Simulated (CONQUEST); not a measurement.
**Density-of-states run, with input and output: AlN**

System: AlN (P6₃mc, 8 atoms in the cell).
Method: Kohn-Sham DFT of a periodic cell, OLYP, PseudoDojo NC PBE, no spin polarisation (CONQUEST 1.3).

The structure derives from an entry of the Crystallography Open Database.

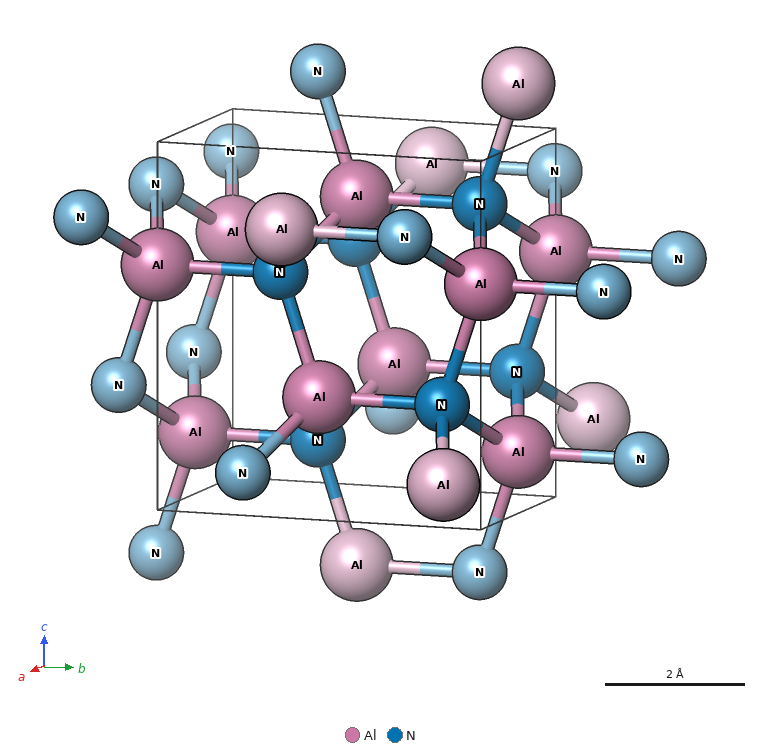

**Figure 1.** The input geometry (ball-and-stick view of the cell of the calculation, seen slightly off an axis; neighbours outside the cell are drawn fainter). Near neighbours in the crystal (not all of them lie inside the picture): Al has 4 N at 1.89 Å; N has 4 Al at 1.89 Å.

Results in brief

| quantity | value |
| --- | --- |
| outcome | converged |
| space group (tolerance 0.01 Å) | P6₃mc (186) |
| electrons treated | 32 |
| free energy | −1386.8013 eV |
| Fermi energy of the self-consistent step | −6.048 eV |
| gap on the k-point mesh | 4.34 eV |
| hardware | 1 thread of Intel Xeon @ 2.50GHz (Skylake/Cascade Lake), 16 GiB of memory available, shared host |
| wall time | 45 s |
| peak memory | 0.48 GiB |

Further notes kept with the run: read_and_write: Functional in input file differs to pseudopotential but proceeding: -110131 101. Points of doubt noted for this run: potential of other functional; small atomic basis.

Input file
```
IO.Title AlN
IO.Coordinates coords.dat
IO.FractionalAtomicCoords F
IO.Iprint 2
IO.Iprint_init 1
General.NumberOfSpecies 2
General.PseudopotentialType hamann
General.FunctionalType -110131
General.DifferentFunctional T
AtomMove.TypeOfRun static
AtomMove.FullStress T
Grid.GridCutoff 100
DM.SolutionMethod diagon
Diag.MPMesh T
Diag.GammaCentred T
Diag.MPMeshX 6
Diag.MPMeshY 4
Diag.MPMeshZ 3
Diag.kT 0.00099223
minE.SCTolerance 1e-6
SC.MaxIters 100
IO.AtomChargeOutput T
IO.writeDOS T
IO.write_proj_DOS T
IO.DumpChargeDensity T
IO.DumpESPot T
%block ChemicalSpeciesLabel
1 26.980 Al
2 14.010 N
%endblock
```

Launched with:
```bash
Conquest, then PostProcessCQ with the Process lines added to Conquest_input
```

Log
```
Simulation cell dimensions:     5.8827 a0 x     9.4127 a0 x    10.1892 a0

      Atomic coordinates (a0)
         Atom         X         Y         Z  Species
            1    0.0000    4.7064    3.3964        1
            2    2.9414    4.7064    8.4910        1
            3    0.0000    0.0000    6.7928        1
            4    2.9414    0.0000    1.6982        1
            5    0.0000    8.2832    3.3964        2
            6    2.9414    8.2832    8.4910        2
            7    0.0000    3.5768    6.7928        2
            8    2.9414    3.5768    1.6982        2

         Monkhorst-Pack mesh:   6 x   4 x   3 gamma-centred
        This calculation includes non-local pseudopotentials,
         with a maximum core radius of      8.23709393

    Job title: AlN
    Job to be run: static calculation

    Ground state search:
      Support functions represented with PAO basis
      1:1 PAO to SF mapping
      Non-spin-polarised electrons
      Solving for the K matrix using diagonalisation
      Using Fermi-Dirac smearing

    Integration grid size:     32 x   48 x   48

    Integration grid spacing:  0.184 a0 x 0.196 a0 x 0.212 a0

    Number of species:  2
    --------------------------------------------------------
    |   #  mass (au)  Charge (e)  SF Rad (a0)  NSF  Label  |
    --------------------------------------------------------
    |   1     26.980       3.000        8.491    8  Al     |
    |   2     14.010       5.000        5.731    8  N      |
    --------------------------------------------------------
          SCF tolerance:                 0.00000100
          SCF iterations:               100

    LibXC version:  6. 2. 2
    Using the GGA functional Handy & Cohen OPTX 01
    Using the GGA functional Lee, Yang & Parr

           radial cut-off to be used is taken to be max PAO cut-off radius for this species:    8.237094

           greatest ang. mom. for making density from PAOs:  1

           radial cut-off to be used is taken to be max PAO cut-off radius for this species:    5.483972

           greatest ang. mom. for making density from PAOs:  1
    Minimum blocs/proc is     1152. Maximum blocs/proc is     1152
    set_atom_dens: In set_atomic_density, electrons :      32.000000000000
 matrix_size & matrix_size_padH =           64          64

    Screened ion int: energy:     -33.724762266489 Ha

    new_SC_potl: Starting.  Tolerance:  0.10000E-05

    PulayMixSC: Starting Pulay mixing, A_up =  0.500 A_dn =  0.500
    PulayMixSC: Spin non-polarised calculation.
          Harris-Foulkes Energy            :       -51.303691705890785 Ha
          (TS=0 as O(N) or entropic contribution is negligible)
          DFT Total Energy                 :       -50.428788457100559 Ha
          Total number of electrons        :        32.000000000000426
    PulayMixSC: Pulay iteration     1 residual:              0.14167E-01
          Harris-Foulkes Energy            :       -50.992179255837399 Ha
          (TS=0 as O(N) or entropic contribution is negligible)
          DFT Total Energy                 :       -50.911721906572531 Ha
          Total number of electrons        :        31.999992866826201
    PulayMixSC: Pulay iteration     2 residual:              0.59506E-02
          Harris-Foulkes Energy            :       -50.962102606595337 Ha
          (TS=0 as O(N) or entropic contribution is negligible)
          DFT Total Energy                 :       -50.963529590374449 Ha
          Total number of electrons        :        31.999978830265441
    PulayMixSC: Pulay iteration     3 residual:              0.16077E-02
          Harris-Foulkes Energy            :       -50.964019620125185 Ha
          (TS=0 as O(N) or entropic contribution is negligible)
          DFT Total Energy                 :       -50.963990585328894 Ha
          Total number of electrons        :        31.999961468076798
    PulayMixSC: Pulay iteration     4 residual:              0.14206E-03
          Harris-Foulkes Energy            :       -50.964005981956426 Ha
          (TS=0 as O(N) or entropic contribution is negligible)
          DFT Total Energy                 :       -50.964006958049474 Ha
          Total number of electrons        :        31.999963052084588
    PulayMixSC: Pulay iteration     5 residual:              0.38549E-04
          Harris-Foulkes Energy            :       -50.964008170198284 Ha
          (TS=0 as O(N) or entropic contribution is negligible)
          DFT Total Energy                 :       -50.964008165125989 Ha
          Total number of electrons        :        31.999964716219857
    PulayMixSC: Pulay iteration     6 residual:              0.20569E-05
          Harris-Foulkes Energy            :       -50.964008182755791 Ha
          (TS=0 as O(N) or entropic contribution is negligible)
          DFT Total Energy                 :       -50.964008162509003 Ha
          Total number of electrons        :        31.999964762759223
    PulayMixSC: Pulay iteration     7 residual:              0.24318E-05
          Harris-Foulkes Energy            :       -50.964008176228646 Ha
          (TS=0 as O(N) or entropic contribution is negligible)
          DFT Total Energy                 :       -50.964008176187981 Ha
          Total number of electrons        :        31.999964737171581
    PulayMixSC: Pulay iteration     8 residual:              0.12091E-06
    PulayMixSC: Reached SCF tolerance of  0.12091E-06 after      8 iterations
      | Number of electrons      =        31.999965
      |* band energy as 2Tr[K.H] =       -16.105457942864010 Ha
      |  screened ion-ion energy =       -33.724762266488639 Ha
      |  Ha correction           =        -2.778772173938981 Ha
      |  XC correction           =         1.644992655079373 Ha
      |* Harris-Foulkes energy   =       -50.964008176228646 Ha
      |* DFT total energy        =       -50.964008176187981 Ha
      |  estimated accuracy      =        -0.000000000040664 Ha
    get_E_and_F: Change in energy during last step of electronic optimisation:  0.65271E-08

    BIBLIOGRAPHY: Please consider citing the following references in the conquest.bib file

    CONQUEST:         Bowler2002pt, Miyazaki2004, Nakata2020
    Basis:            Bowler2019
    DM:               Bowler:2006xr
    Pseudopotentials: Hamann2013, Bowler2019
    XC references from LibXC:
      C. Lee, W. Yang, and R. G. Parr.,  Phys. Rev. B 37, 785 (1988)

    Warnings written to file Conquest_warnings; please check
```

File PostProcessCQ.log
```
CONQUEST charge density conversion and STM image simulation

D. R. Bowler (UCL) and A. Nakata (NIMS)

  Creating projected density of states (pDOS); also generating DOS

  Calculating density of states (DOS)
    Reading k-points from eigenvalues file, not setting from input file
    Fermi level:     -0.22225 Ha   (=    -6.048 eV)
  Reading bands between   -0.100E+13Ha and    0.100E+13Ha
  Bands     1 to    64 were written out by CONQUEST
  DOS lower limit set by user:     -0.82230 Ha
  DOS upper limit set by user:      0.17770 Ha
  Sigma set by user:     0.005000 Ha
  Dividing DOS into   401 bins of width     0.002600 Ha
 iDOS_low is   0.26388888910000008
  DOS between      -0.842 Ha and Ef integrates to       31.382 electrons
  DOS between      -0.842 Ha and       0.198 Ha integrates to       55.974 electrons

  Calculating projected density of states (DOS)
    Resolving in l
    Producing pDOS for all atoms in cell
  Opening block file: hilbert_make_blk.dat
  Original run on        1 processors
  Results of integrating pDOS between      -0.842 and       0.198 Ha (electrons per atom).
       Atom       Total        l=0        l=1        l=2
          1       1.280      0.515      0.765
          2       1.280      0.515      0.765
          3       1.280      0.515      0.765
          4       1.280      0.515      0.765
          5       6.566      1.749      4.817
          6       6.566      1.749      4.817
          7       6.566      1.749      4.817
          8       6.566      1.749      4.817
  Integrated pDOS:      31.382 electrons
```

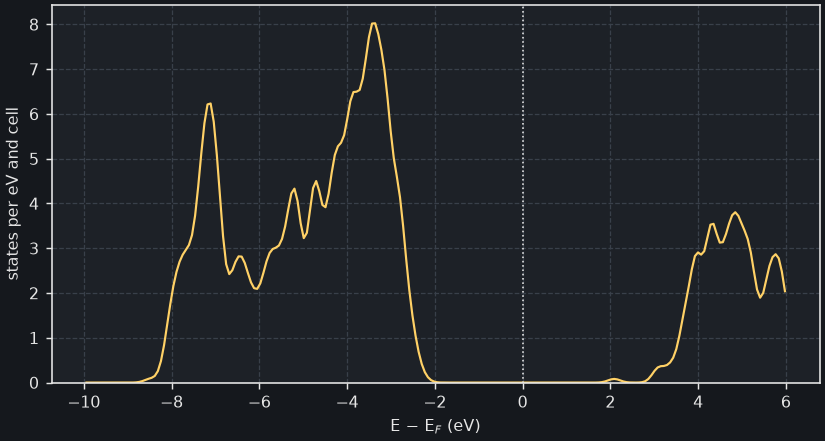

**Figure 2.** Density of states from the levels on the mesh of the run, whose fine structure reflects that mesh, with energies from the Fermi level of the run. At the top of the window the curve may fall because the computed bands end.
